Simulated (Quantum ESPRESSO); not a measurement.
## Electronic-structure run of AgCl (part 2 of 2)

Continued. System: AgCl (Fm-3m, 2 atoms in the cell). Method: Kohn-Sham DFT of a periodic cell, PBE, PseudoDojo 0.4.1 SR PBE standard, no spin polarisation (Quantum ESPRESSO 7.5); cutoff 1115.67 eV, 8×8×8 k-mesh, fermi-dirac of 0.05 eV. The structure derives from an entry of the Crystallography Open Database.

## The program's output, continued
```
   -81.0232 -44.5529 -44.5518 -44.5514  -6.2298   4.0012   4.8598   5.2369
     6.3462   6.5717   7.0185   7.0304   8.2511  12.8000  15.7930  16.9425
    18.2411  19.8326  22.7143  24.4035

          k =-0.2652-0.4419 0.6187 (  3461 PWs)   bands (ev):

   -81.0232 -44.5536 -44.5522 -44.5516  -6.1006   3.7778   4.5498   4.8133
     6.4796   6.6601   6.9306   7.4656   8.4507  13.5125  14.9385  16.7747
    17.6359  20.7488  22.9440  23.9905

          k =-0.1768-0.3536 0.5303 (  3456 PWs)   bands (ev):

   -81.0232 -44.5540 -44.5523 -44.5517  -6.0454   3.7097   4.4942   4.5479
     6.5798   6.6522   6.9185   7.8091   8.3333  13.8922  14.4788  16.9613
    17.3291  21.6088  22.2677  23.6396

          k =-0.1768-0.5303 0.7071 (  3464 PWs)   bands (ev):

   -81.0232 -44.5536 -44.5523 -44.5520  -6.0878   4.0060   4.8426   5.0963
     6.3429   6.6706   6.9115   7.0025   7.7389  12.3896  16.2667  16.6961
    18.7814  20.4245  23.3188  24.6491

          k =-0.0884-0.4419 0.6187 (  3457 PWs)   bands (ev):

   -81.0231 -44.5536 -44.5528 -44.5521  -6.0334   4.1742   4.5178   4.7597
     6.4973   6.7045   6.8621   7.1634   7.7421  12.8759  15.9507  16.8772
    17.9273  21.2965  22.6243  23.8820

          k = 0.0000-0.3536 0.5303 (  3471 PWs)   bands (ev):

   -81.0232 -44.5534 -44.5530 -44.5519  -6.0386   3.9721   4.5598   4.6433
     6.6143   6.6258   6.9519   7.0991   8.1493  13.5064  15.3233  16.6467
    17.7022  21.4186  21.9974  24.7314

          k =-0.7071 0.1768-0.0000 (  3444 PWs)   bands (ev):

   -81.0231 -44.5539 -44.5525 -44.5523  -6.0403   4.3149   4.8236   5.0674
     6.3768   6.7734   6.7819   6.8036   7.2872  11.9280  16.6269  17.2878
    18.7238  21.2488  23.2216  23.5067

          k =-0.7071 0.3536 0.0000 (  3448 PWs)   bands (ev):

   -81.0231 -44.5532 -44.5532 -44.5523  -6.0196   4.3818   4.5854   4.5854
     6.7369   6.7369   6.7821   6.7958   7.5840  13.1094  16.7336  16.7336
    16.8700  22.4161  22.4161  23.4914

     the Fermi energy is     9.3906 ev

!    total energy              =    -342.89507049 Ry
     estimated scf accuracy    <          3.6E-10 Ry
     smearing contrib. (-TS)   =      -0.00000016 Ry
     internal energy E=F+TS    =    -342.89507033 Ry

     The total energy is F=E-TS. E is the sum of the following terms:
     one-electron contribution =    -176.76526084 Ry
     hartree contribution      =      99.13811974 Ry
     xc contribution           =     -55.37105607 Ry
     ewald contribution        =    -209.89687317 Ry

     convergence has been achieved in   8 iterations

     Forces acting on atoms (cartesian axes, Ry/au):

     atom    1 type  1   force =     0.00000000    0.00000000    0.00000000
     atom    2 type  2   force =     0.00000000    0.00000000    0.00000000

     Total force =     0.000000     Total SCF correction =     0.000000

     Computing stress (Cartesian axis) and pressure

          total   stress  (Ry/bohr**3)                   (kbar)     P=       38.43
   0.00026124  -0.00000000  -0.00000000           38.43       -0.00       -0.00
  -0.00000000   0.00026124  -0.00000000           -0.00       38.43       -0.00
  -0.00000000  -0.00000000   0.00026124           -0.00       -0.00       38.43

=------------------------------------------------------------------------------=
   JOB DONE.
=------------------------------------------------------------------------------=
```

## File pp_density.out
```
This program is part of the open-source Quantum ESPRESSO suite
     for quantum simulation of materials; please cite
         "P. Giannozzi et al., J. Phys.:Condens. Matter 21 395502 (2009);
         "P. Giannozzi et al., J. Phys.:Condens. Matter 29 465901 (2017);
         "P. Giannozzi et al., J. Chem. Phys. 152 154105 (2020);
          URL
     in publications or presentations arising from this work. More details at

     ./tmp/pwscf.save/

     IMPORTANT: XC functional enforced from input :
     Exchange-correlation= PBE
                           (   1   4   3   4   0   0   0)
     Any further DFT definition will be discarded
     Please, verify this is what you really want

     G-vector sticks info
     --------------------
     sticks:   dense  smooth     PW     G-vecs:    dense   smooth      PW
     Sum        1201    1201    361                27581    27581    4477

     Using Slab Decomposition

     Calling punch_plot, plot_num =   0
     Writing data to file  density.dat
     Reading data from file  density.dat

     Writing data to be plotted to file density.cube
     Plot Type: 3D                     Output format: Gaussian cube

=------------------------------------------------------------------------------=
   JOB DONE.
=------------------------------------------------------------------------------=
```

## File pp_potential.out
```
This program is part of the open-source Quantum ESPRESSO suite
     for quantum simulation of materials; please cite
         "P. Giannozzi et al., J. Phys.:Condens. Matter 21 395502 (2009);
         "P. Giannozzi et al., J. Phys.:Condens. Matter 29 465901 (2017);
         "P. Giannozzi et al., J. Chem. Phys. 152 154105 (2020);
          URL
     in publications or presentations arising from this work. More details at

     ./tmp/pwscf.save/

     IMPORTANT: XC functional enforced from input :
     Exchange-correlation= PBE
                           (   1   4   3   4   0   0   0)
     Any further DFT definition will be discarded
     Please, verify this is what you really want

     G-vector sticks info
     --------------------
     sticks:   dense  smooth     PW     G-vecs:    dense   smooth      PW
     Sum        1201    1201    361                27581    27581    4477

     Using Slab Decomposition

     Calling punch_plot, plot_num =  11
     Writing data to file  potential.dat
     Reading data from file  potential.dat

     Writing data to be plotted to file potential.cube
     Plot Type: 3D                     Output format: Gaussian cube

=------------------------------------------------------------------------------=
   JOB DONE.
=------------------------------------------------------------------------------=
```

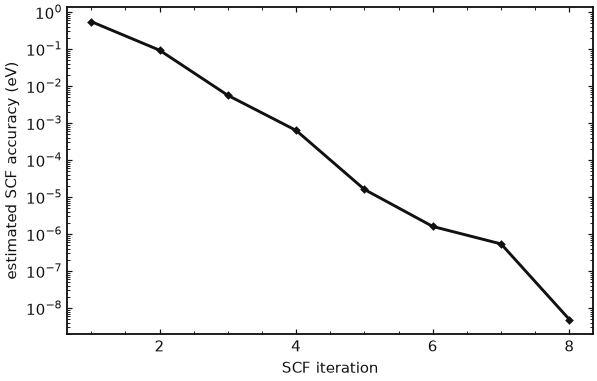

Convergence of the self-consistent field: estimated SCF accuracy against the iteration. The field takes 8 iterations in all.

This output came from the following input.

## The input
```
&CONTROL
  calculation = 'scf'
  prefix = 'pwscf'
  outdir = './tmp'
  pseudo_dir = './pseudo'
  tprnfor = .true.
  tstress = .true.
  disk_io = 'low'
/
&SYSTEM
  ibrav = 0
  nat = 2
  ntyp = 2
  ecutwfc = 82
  nbnd = 20
  occupations = 'smearing'
  smearing = 'fd'
  degauss = 0.00367493
/
&ELECTRONS
  conv_thr = 4d-10
  electron_maxstep = 120
  mixing_beta = 0.5
/
ATOMIC_SPECIES
Ag   107.8682 Ag.upf
Cl    35.4500 Cl.upf
CELL_PARAMETERS angstrom
   0.0000000000    2.7350000000    2.7350000000
   2.7350000000    0.0000000000    2.7350000000
   2.7350000000    2.7350000000    0.0000000000
ATOMIC_POSITIONS crystal
Ag     0.0000000000    0.0000000000    0.0000000000
Cl     0.5000000000    0.5000000000    0.5000000000
K_POINTS automatic
8 8 8 0 0 0
```

## File pp_density.in
```
&INPUTPP
  prefix = 'pwscf'
  outdir = './tmp'
  filplot = 'density.dat'
  plot_num = 0
/
&PLOT
  nfile = 1
  filepp(1) = 'density.dat'
  iflag = 3
  output_format = 6
  fileout = 'density.cube'
/
```

## File pp_potential.in
```
&INPUTPP
  prefix = 'pwscf'
  outdir = './tmp'
  filplot = 'potential.dat'
  plot_num = 11
/
&PLOT
  nfile = 1
  filepp(1) = 'potential.dat'
  iflag = 3
  output_format = 6
  fileout = 'potential.cube'
/
```

## File pp_elf.in
```
&INPUTPP
  prefix = 'pwscf'
  outdir = './tmp'
  filplot = 'elf.dat'
  plot_num = 8
/
&PLOT
  nfile = 1
  filepp(1) = 'elf.dat'
  iflag = 3
  output_format = 6
  fileout = 'elf.cube'
/
```

## File bands.in
```
&CONTROL
  calculation = 'bands'
  prefix = 'pwscf'
  outdir = './tmp'
  pseudo_dir = './pseudo'
  disk_io = 'low'
  verbosity = 'high'
/
&SYSTEM
  ibrav = 0
  nat = 2
  ntyp = 2
  ecutwfc = 82
  nbnd = 20
  occupations = 'smearing'
  smearing = 'fd'
  degauss = 0.00367493
/
&ELECTRONS
  conv_thr = 1d-08
  electron_maxstep = 120
  mixing_beta = 0.5
  diago_full_acc = .true.
/
ATOMIC_SPECIES
Ag   107.8682 Ag.upf
Cl    35.4500 Cl.upf
CELL_PARAMETERS angstrom
   0.0000000000    2.7350000000    2.7350000000
   2.7350000000    0.0000000000    2.7350000000
   2.7350000000    2.7350000000    0.0000000000
ATOMIC_POSITIONS crystal
Ag     0.0000000000    0.0000000000    0.0000000000
Cl     0.5000000000    0.5000000000    0.5000000000
K_POINTS crystal
60
 0.0000000000  0.0000000000  0.0000000000 1
 0.0625000000  0.0000000000  0.0625000000 1
 0.1250000000  0.0000000000  0.1250000000 1
 0.1875000000  0.0000000000  0.1875000000 1
 0.2500000000  0.0000000000  0.2500000000 1
 0.3125000000  0.0000000000  0.3125000000 1
 0.3750000000  0.0000000000  0.3750000000 1
 0.4375000000  0.0000000000  0.4375000000 1
 0.5000000000  0.0000000000  0.5000000000 1
 0.5000000000  0.0625000000  0.5625000000 1
 0.5000000000  0.1250000000  0.6250000000 1
 0.5000000000  0.1875000000  0.6875000000 1
 0.5000000000  0.2500000000  0.7500000000 1
 0.4375000000  0.3125000000  0.7500000000 1
 0.3750000000  0.3750000000  0.7500000000 1
 0.3375000000  0.3375000000  0.6750000000 1
 0.3000000000  0.3000000000  0.6000000000 1
 0.2625000000  0.2625000000  0.5250000000 1
 0.2250000000  0.2250000000  0.4500000000 1
 0.1875000000  0.1875000000  0.3750000000 1
 0.1500000000  0.1500000000  0.3000000000 1
 0.1125000000  0.1125000000  0.2250000000 1
 0.0750000000  0.0750000000  0.1500000000 1
 0.0375000000  0.0375000000  0.0750000000 1
 0.0000000000  0.0000000000  0.0000000000 1
 0.0625000000  0.0625000000  0.0625000000 1
 0.1250000000  0.1250000000  0.1250000000 1
 0.1875000000  0.1875000000  0.1875000000 1
 0.2500000000  0.2500000000  0.2500000000 1
 0.3125000000  0.3125000000  0.3125000000 1
 0.3750000000  0.3750000000  0.3750000000 1
 0.4375000000  0.4375000000  0.4375000000 1
 0.5000000000  0.5000000000  0.5000000000 1
 0.5250000000  0.4500000000  0.5250000000 1
 0.5500000000  0.4000000000  0.5500000000 1
 0.5750000000  0.3500000000  0.5750000000 1
 0.6000000000  0.3000000000  0.6000000000 1
 0.6250000000  0.2500000000  0.6250000000 1
 0.5833333333  0.2500000000  0.6666666667 1
 0.5416666667  0.2500000000  0.7083333333 1
 0.5000000000  0.2500000000  0.7500000000 1
 0.5000000000  0.2857142857  0.7142857143 1
 0.5000000000  0.3214285714  0.6785714286 1
 0.5000000000  0.3571428571  0.6428571429 1
 0.5000000000  0.3928571429  0.6071428571 1
 0.5000000000  0.4285714286  0.5714285714 1
 0.5000000000  0.4642857143  0.5357142857 1
 0.5000000000  0.5000000000  0.5000000000 1
 0.4821428571  0.4821428571  0.5357142857 1
 0.4642857143  0.4642857143  0.5714285714 1
 0.4464285714  0.4464285714  0.6071428571 1
 0.4285714286  0.4285714286  0.6428571429 1
 0.4107142857  0.4107142857  0.6785714286 1
 0.3928571429  0.3928571429  0.7142857143 1
 0.3750000000  0.3750000000  0.7500000000 1
 0.6250000000  0.2500000000  0.6250000000 1
 0.5937500000  0.1875000000  0.5937500000 1
 0.5625000000  0.1250000000  0.5625000000 1
 0.5312500000  0.0625000000  0.5312500000 1
 0.5000000000  0.0000000000  0.5000000000 1
```

Command:
```bash
OMP_NUM_THREADS=1 pw.x -in pw.in > pw.out
OMP_NUM_THREADS=1 pp.x -in pp_density.in > pp_density.out
OMP_NUM_THREADS=1 pp.x -in pp_potential.in > pp_potential.out
OMP_NUM_THREADS=1 pp.x -in pp_elf.in > pp_elf.out
OMP_NUM_THREADS=1 pw.x -in bands.in > bands.out
```

## Results in brief

```json
{"quantity": "outcome", "value": "converged"}
{"quantity": "space group (tolerance 0.01 Å)", "value": "Fm-3m (225)"}
{"quantity": "electrons treated", "value": "26"}
{"quantity": "free energy", "value": "−4665.3251 eV"}
{"quantity": "Fermi energy of the self-consistent step", "value": "9.391 eV"}
{"quantity": "gap on the k-point mesh", "value": "0.91 eV"}
{"quantity": "gap on the band path", "value": "0.91 eV"}
{"quantity": "pressure", "value": "3.84 GPa"}
{"quantity": "largest force (length of the vector)", "value": "under 0.001 eV/Å"}
{"quantity": "hardware", "value": "1 thread of Arm Neoverse V1, 24 GiB of memory available, shared host"}
{"quantity": "wall time", "value": "82 s"}
{"quantity": "peak memory", "value": "0.1 GiB"}
```
